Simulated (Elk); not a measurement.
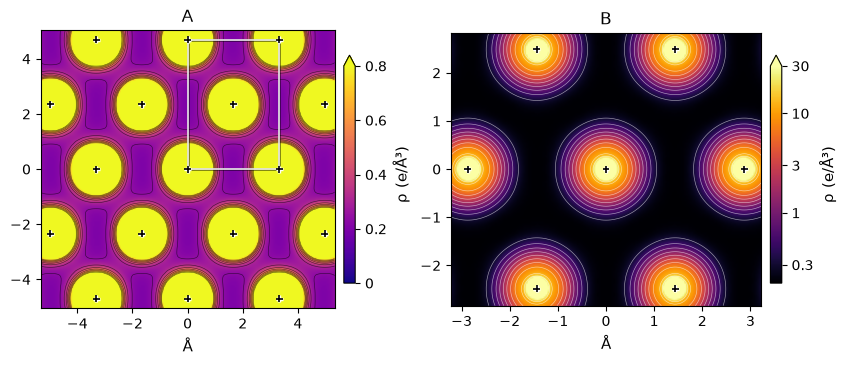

The electron density of 2 systems, each on a plane through atoms (crosses mark nuclei in the plane).

These are results of DFT, PBE, all-electron APW+lo, Dirac cores, scalar-relativistic bands (Elk 11.2.3 (patched build)), not measurements.

System 1: Ti, the (111) plane of the conventional cell. Space group Fm-3m; computed without spin polarisation.

```
CELL_PARAMETERS angstrom
4.06000 0.00000 0.00000
0.00000 4.06000 0.00000
0.00000 0.00000 4.06000
ATOMIC_POSITIONS crystal
Ti 0.00000 0.00000 0.00000
Ti 0.50000 0.50000 0.00000
Ti 0.50000 0.00000 0.50000
Ti 0.00000 0.50000 0.50000
```

System 2: Nb, the (11̄0) plane of the conventional cell. Space group Im-3m; a cell that goes back to a database of computed crystals (as listed there, or changed since), not necessarily the ambient phase.

```xyz
2
Lattice="3.3176 0.0000 0.0000 0.0000 3.3176 0.0000 0.0000 0.0000 3.3176" Properties=species:S:1:pos:R:3 pbc="T T T"
Nb    0.0000    0.0000    0.0000
Nb    1.6588    1.6588    1.6588
```

Match each panel to its system.

Panel A is system 2, Nb: the plane holds Nb. Nb–Nb (2.87 Å): the density is about 0.28 e/Å³ at the midpoint. Panel B is system 1, Ti: the plane holds Ti. Ti–Ti (2.87 Å): ρ at the midpoint is about 0.2 e/Å³.

Cost: of two timed runs behind this, the shorter needed 24 s of wall time and the longer 34 s, on one thread of Arm Neoverse N1. Launch command: `OMP_NUM_THREADS=1 elk`. The hosts were shared with other jobs.
